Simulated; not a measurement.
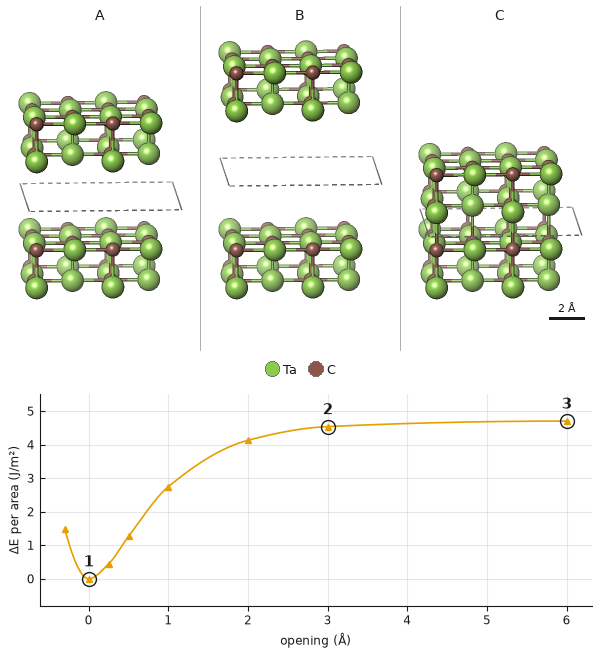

Solid Ta$_{4}$C$_{3}$ (Pm-3m): the crystal is pulled apart rigidly along the normal of the (1 0 0) plane of the conventional cell, at a cut between a plane of C/Ta below and one of C/Ta above, 2.21 Å apart. One cut stands in each cell, which starts 8.8 Å high; nothing is relaxed, and the dashed outline marks the cut. The frames are shuffled; the numbered points of the plot belong to them. A ball-and-stick model of the layers on both sides of the cut, seen from the side, nearly along the cut plane.

All numbers below come from an electronic-structure code, DFT r2SCAN, scalar-relativistic, plane waves, PAW. (plane-wave cutoff 500 eV; k-point mesh 9 × 9 × 5; occupations gaussian; smearing width 0.15 eV; no spin polarisation). Energies (free energies at the smearing named) are counted from the relaxed crystal.

Which frame belongs to which numbered point?

Point 1 is frame C (the opening 0.00 Å, 0.000 J/m²); 2 is frame A (the opening 3.00 Å, 4.541 J/m²); 3 is frame B (the opening 6.00 Å, 4.705 J/m²). At the widest opening, 6.00 Å, the energy has risen by 4.705 J/m², where the curve has levelled off: this is the ideal work of separation, the sum of the two unrelaxed surface energies of a slab 8.8 Å thick. The steepest rise lies between 0.25 Å and 0.50 Å, with a mean traction of about 33 GPa. Pressing the cut together by 0.30 Å costs 1.478 J/m².

Timing: 8 of the runs behind this (r2SCAN single point; inputs of 14 atoms) needed 21 to 76 s of wall time each (median 37 s), on 2 threads of virtual AMD Turin (Zen 5). Launch command: `dft run input.yaml --threads 2 --pin off --max-ram 5120MiB --backend cpu --events-out ev --progress --plain --runs-dir out`. The hosts were shared with other jobs. The program was a development build.
